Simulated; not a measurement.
**Two runs on Ta**

System: Ta (Immm, 1 atom in the cell).
Method of run 1: DFT PBEsol, scalar-relativistic, plane waves, PAW, no spin polarisation.

The structure derives from an entry of the Crystallography Open Database. Text and figures count atoms from 1; the logs count them from 0 in places.

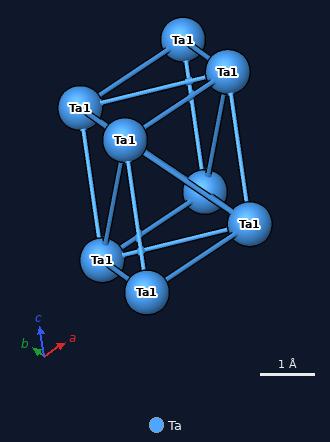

Fig. 1: The structure (ball-and-stick view of the reduced cell, seen slightly off an axis; atoms are numbered from 1 in the order of the input). An atom can appear more than once, as a periodic image. Near neighbours in the periodic cell (some may lie outside the picture): Ta has 12 Ta at 2.95 to 3.01 Å.

Input, run 1:
```yaml
crystal:
  lattice:
    - [-0.0211, 2.11, 2.11]
    - [2.11, -0.0211, 2.11]
    - [2.0889, 2.0889, 0.0]
  atoms:
    - { symbol: Ta, position: [0.0, 0.0, 0.0] }
basis:
  ecutwfc: 420
kpoints:
  mp_grid: { grid: [20, 20, 20] }
hamiltonian:
  xc: pbesol
scf:
  occupations: { method: gaussian, width: 0.15 }
output:
  forces: true
  stress: true
  eigenvalues: true
```

Launched with:
```bash
dft run input.yaml --threads 1 --pin off --max-ram 2560MiB --backend cpu --events-out ev --progress --plain --runs-dir out
```

Hardware: 1 thread of Intel Xeon @ 2.70GHz, 189 GiB of memory available, shared host.

Output, shortened to warnings, some set-up lines, iterations and results (run 1):
```
Basis set: ecut = 420 eV, 339 PW (Γ), exchange–correlation on 40×40×40 points (8 copies of the dense FFT grid, shifted against one another)
Symmetry: 8 space group operations
k-points: 1166 of 8000
Initial density: superposition of atomic densities (neutral atoms: chi_scale 0, normalization atom), corrected by the library's trained network
[...]
SCF iter   1: F=—  HF=-9806.228457 eV  |F-HF|=—  |Δ(HF+E_count)|=         —  Δρ=2.63e-3  dr2=5.12e-4  ethr=1.77e-3  ⟨swp⟩=5.1  Hψ=71081  notcnv=0
SCF iter   2: F=—  HF=-9806.228391 eV  |F-HF|=—  |Δ(HF+E_count)|=   6.56e-5  Δρ=1.61e-3  dr2=2.02e-4  ethr=3.94e-6  ⟨swp⟩=2.3  Hψ=28055  notcnv=0
SCF iter   3: F=—  HF=-9806.228435 eV  |F-HF|=—  |Δ(HF+E_count)|=   4.40e-5  Δρ=3.54e-4  dr2=7.76e-6  ethr=1.56e-6  ⟨swp⟩=2.2  Hψ=15365  notcnv=0
SCF iter   4: F=—  HF=-9806.228431 eV  |F-HF|=—  |Δ(HF+E_count)|=   4.24e-6  Δρ=1.44e-4  dr2=1.22e-6  ethr=5.97e-8  ⟨swp⟩=1.4  Hψ=14621  notcnv=0
SCF iter   5: F=-9806.228431 eV  HF=-9806.228431 eV  |F-HF|=3.27e-8  |Δ(HF+E_count)|=   3.88e-7  Δρ=3.26e-5  dr2=6.84e-8  ethr=9.40e-9  ⟨swp⟩=2.7  Hψ=20883  notcnv=0
SCF iter   6: F=-9806.228431 eV  HF=-9806.228431 eV  |F-HF|=5.10e-9  |Δ(HF+E_count)|=   2.34e-8  Δρ=1.31e-5  dr2=1.05e-8  ethr=5.26e-10  ⟨swp⟩=3.3  Hψ=41648  notcnv=0
SCF 1 converged in 6 iterations: F = -9806.228431 eV  dr2 = 1.05e-8
SCF converged after 6 iterations
Free energy (F): -9806.228431 eV
Harris-Foulkes:  -9806.228431 eV  (|F-HF|=5.10e-9)
Internal energy: -9806.214921 eV  (E = F + TS)
E sigma→0 (E₀):  -9806.221676 eV
Entropy (-TS):   -0.013509 eV (-13.509 meV/atom)
Fermi energy:    17.958803 eV
--- Per-component energies (eV) ---
  E_band       = -116.961914
  E_kinetic    = 364.634032
  E_local      = -573.998927  (includes V_loc(G=0)·N_el)
  E_nonlocal   = 16.840374
  E_hartree    = 196.615691
  E_xc         = -216.380194
  E_vxc        = -203.012403  (∫ρ·V_xc dr)
  E_paw        = -8272.178102  (= ΣΔE_a)
  E_vpaw       = -114.656230  (= ΣTr[D̂ρ^β])
  E_aug_tail   = 0.000152  (compensation charges beyond the density's cutoff)
  E_ewald      = -1321.961594
  E_core_change = 0.213646  (= ΣΔE_core)
  E_smearing   = -0.013509  (= −TS)
  E_closure    = 0.000000  (closes the sum)
  Σ components = -9806.228431   (vs F -9806.228431, Δ=0.00e0)
--- Forces (eV/Å), atoms counted from 1 ---
  atom   1  Ta     0.00000000     0.00000000     0.00000000
  max |Σ_I F_I| component: 3.08e-32 eV/Å
--- Stress (GPa, compression-positive) ---
       -5.846401       0.983218       0.000000
        0.983218      -5.846401      -0.000000
        0.000000      -0.000000      -6.047165
  P = ⅓ Tr σ = -5.9133 GPa (-59.133 kbar)
```

For run 2 the input was changed thus:
```diff
-    - [-0.0211, 2.11, 2.11]
-    - [2.11, -0.0211, 2.11]
-    - [2.0889, 2.0889, 0.0]
+    - [-0.01055, 2.11, 2.11]
+    - [2.11, -0.01055, 2.11]
+    - [2.09945, 2.09945, 0.0]
```

Predict how the results change.

With the same functional and potentials, run 2 lies 0.8 meV per atom lower. The number of SCF iterations is the same. On the same kind of shared host run 2 took about 0.62 times as long.

Output, shortened to warnings, some set-up lines, iterations and results (run 2):
```
Basis set: ecut = 420 eV, 339 PW (Γ), exchange–correlation on 40×40×40 points (8 copies of the dense FFT grid, shifted against one another)
Symmetry: 8 space group operations
k-points: 1166 of 8000
Initial density: superposition of atomic densities (neutral atoms: chi_scale 0, normalization atom), corrected by the library's trained network
[...]
SCF iter   1: F=—  HF=-9806.229285 eV  |F-HF|=—  |Δ(HF+E_count)|=         —  Δρ=2.65e-3  dr2=5.22e-4  ethr=1.77e-3  ⟨swp⟩=5.1  Hψ=71033  notcnv=0
SCF iter   2: F=—  HF=-9806.229197 eV  |F-HF|=—  |Δ(HF+E_count)|=   8.74e-5  Δρ=1.36e-3  dr2=1.01e-4  ethr=4.02e-6  ⟨swp⟩=2.2  Hψ=28250  notcnv=0
SCF iter   3: F=—  HF=-9806.229255 eV  |F-HF|=—  |Δ(HF+E_count)|=   5.77e-5  Δρ=1.90e-4  dr2=1.85e-6  ethr=7.73e-7  ⟨swp⟩=1.1  Hψ=12984  notcnv=0
SCF iter   4: F=—  HF=-9806.229255 eV  |F-HF|=—  |Δ(HF+E_count)|=   3.07e-7  Δρ=3.94e-5  dr2=7.84e-8  ethr=1.42e-8  ⟨swp⟩=2.5  Hψ=18983  notcnv=0
SCF iter   5: F=-9806.229255 eV  HF=-9806.229255 eV  |F-HF|=1.01e-9  |Δ(HF+E_count)|=   1.07e-8  Δρ=4.53e-6  dr2=2.21e-9  ethr=6.03e-10  ⟨swp⟩=2.0  Hψ=19816  notcnv=0
SCF iter   6: F=-9806.229255 eV  HF=-9806.229255 eV  |F-HF|=8.73e-11  |Δ(HF+E_count)|=  6.89e-10  Δρ=1.45e-6  dr2=1.59e-10  ethr=1.70e-11  ⟨swp⟩=2.2  Hψ=36225  notcnv=0
SCF 1 converged in 6 iterations: F = -9806.229255 eV  dr2 = 1.59e-10
SCF converged after 6 iterations
Free energy (F): -9806.229255 eV
Harris-Foulkes:  -9806.229255 eV  (|F-HF|=8.73e-11)
Internal energy: -9806.215839 eV  (E = F + TS)
E sigma→0 (E₀):  -9806.222547 eV
Entropy (-TS):   -0.013416 eV (-13.416 meV/atom)
Fermi energy:    17.959595 eV
--- Per-component energies (eV) ---
  E_band       = -116.991542
  E_kinetic    = 364.623237
  E_local      = -573.937798  (includes V_loc(G=0)·N_el)
  E_nonlocal   = 16.830569
  E_hartree    = 196.577044
  E_xc         = -216.378448
  E_vxc        = -203.009906  (∫ρ·V_xc dr)
  E_paw        = -8272.174666  (= ΣΔE_a)
  E_vpaw       = -114.651795  (= ΣTr[D̂ρ^β])
  E_aug_tail   = 0.000152  (compensation charges beyond the density's cutoff)
  E_ewald      = -1321.969576
  E_core_change = 0.213646  (= ΣΔE_core)
  E_smearing   = -0.013416  (= −TS)
  E_closure    = 0.000000  (closes the sum)
  Σ components = -9806.229255   (vs F -9806.229255, Δ=0.00e0)
--- Forces (eV/Å), atoms counted from 1 ---
  atom   1  Ta     0.00000000     0.00000000     0.00000000
  max |Σ_I F_I| component: 2.47e-32 eV/Å
--- Stress (GPa, compression-positive) ---
       -5.902391       0.505468       0.000000
        0.505468      -5.902391      -0.000000
        0.000000      -0.000000      -5.954273
  P = ⅓ Tr σ = -5.9197 GPa (-59.197 kbar)
```

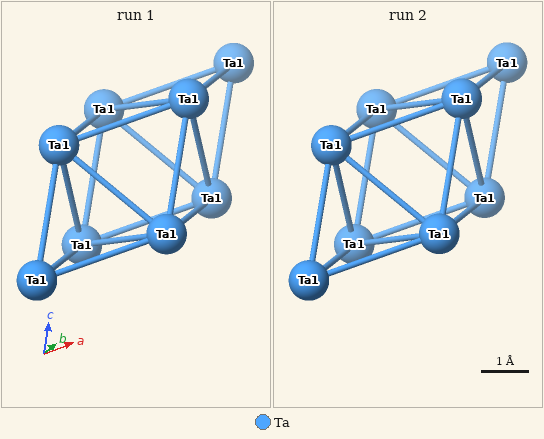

Fig. 2: The two input geometries at one scale (ball-and-stick view of the reduced cell, seen slightly off an axis). The atoms keep their places relative to the cell (all moves are under 0.005 Å). The drawn cell changes at constant volume: a 2.954 → 2.969 Å (+0.5 %), b = c stay at 2.984 Å, α 60.7° → 60.3°, β 60.3° → 60.2°, γ 60.3° → 60.2°. Among the contacts that change: Ta1–Ta1 3.014 → 2.999 Å.

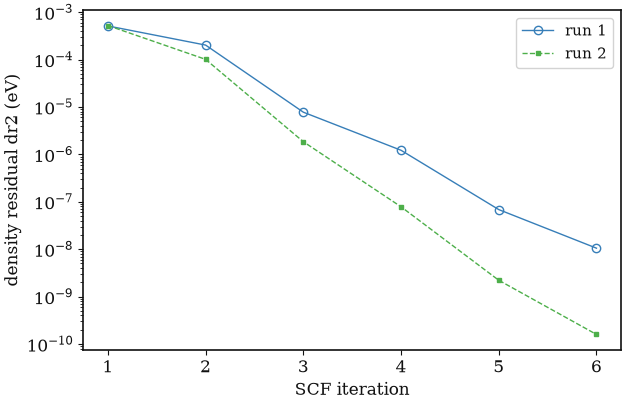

Fig. 3: Convergence of the two runs: density residual dr2 against the SCF iteration. Run 1 takes 6 iterations in all, and run 2 takes 6.

The two runs side by side:

| quantity | run 1 | run 2 |
| --- | --- | --- |
| outcome | converged | converged |
| free energy per atom (eV) | −9806.2284 | −9806.2293 |
| energy per atom, smearing taken to zero (eV) | −9806.2217 | −9806.2225 |
| gap on the mesh (eV) | 0.00 | 0.00 |
| pressure (GPa) | −5.91 | −5.92 |
| largest force (eV/Å) | 0.000 | 0.000 |
| SCF iterations | 6 | 6 |
| irreducible k-points | 1166 | 1166 |
| plane waves at Γ | 339 | 339 |
| wall time (shared host) | 22 s | 14 s |

For both runs: Spin–orbit coupling is left out, which matters for Ta. The cell is under a tension of 5.9 GPa at this level, so it is not at its volume of zero pressure.
